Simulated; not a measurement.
System: SnF₄, space group I4/mmm (No. 139).

Input of the run:
```
crystal:
  lattice:
    - [-2.0804125748, 2.0804125748, 4.3952121152]
    - [2.0804125748, -2.0804125748, 4.3952121152]
    - [2.0804125748, 2.0804125748, -4.3952121152]
  atoms:
    - { symbol: Sn, position: [0.0, 0.0, 0.0] }
    - { symbol: F, position: [0.2159925205, 0.2159925205, 0.0] }
    - { symbol: F, position: [0.7840074795, 0.7840074795, 0.0] }
    - { symbol: F, position: [0.5, 0.0, 0.5] }
    - { symbol: F, position: [0.0, 0.5, 0.5] }
basis:
  ecutwfc: 420
kpoints:
  mp_grid: { grid: [8, 8, 8] }
hamiltonian:
  xc: pbe
scf:
  occupations: { method: fixed }
output:
  eigenvalues: true
phonons:
  method: dfpt
  dielectric: true
  rigid_motions: translations
  eigenvectors: true
```

Launched with:
```bash
dft run input.yaml --threads 1 --pin off --max-ram 2560MiB --backend cpu --events-out ev --progress --plain --runs-dir out
```

How it was computed, with an electronic-structure code: infrared-active and silent optical phonons at the zone centre of an insulator with atoms at rest in the given cell, intensity summed over the level, zero macroscopic field, imaginary frequencies are negative; PAW. Level: PBE, no spin polarisation.

- wave cutoff: 420 eV
- k mesh: 8×8×8
- occupations: fixed
- pressure: 0 GPa

What does the calculation give for the infrared spectrum of the zone-centre phonons?

The strongest infrared line is at 470.6 cm⁻¹, followed by 148.8 (55 % of it), 653.1 (28 % of it) and 117.7 (10 % of it).

| frequency (cm⁻¹) | degeneracy | infrared ((D/Å)²/amu) |
| --- | --- | --- |
| 117.7 | 2 | 1.49 |
| 148.8 | 2 | 8.07 |
| 169.4 | 1 | 0 |
| 185.4 | 2 | 0 |
| 206.1 | 1 | 1.2 |
| 470.6 | 2 | 14.6 |
| 580.8 | 1 | 0 |
| 653.1 | 1 | 4.14 |

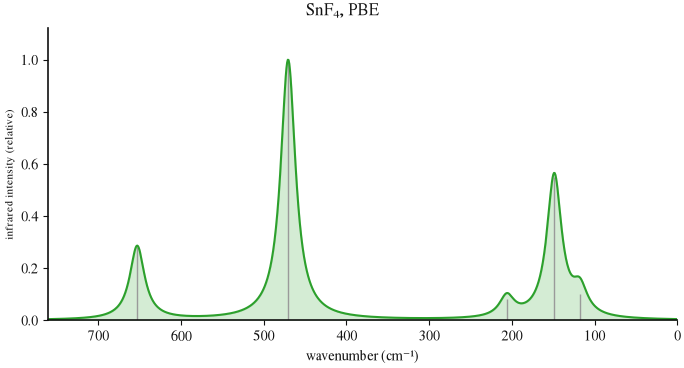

Lines are broadened by Lorentzians of 22 cm⁻¹ full width; the spectrum is scaled to its strongest line. These are zero-field (TO) frequencies; inactive modes don't show.

The PBE phonon run behind this took 14 min on one thread of Arm Neoverse V2, with a peak memory of 1.8 GiB. The host was shared, so the time is rough. The program was a development build.
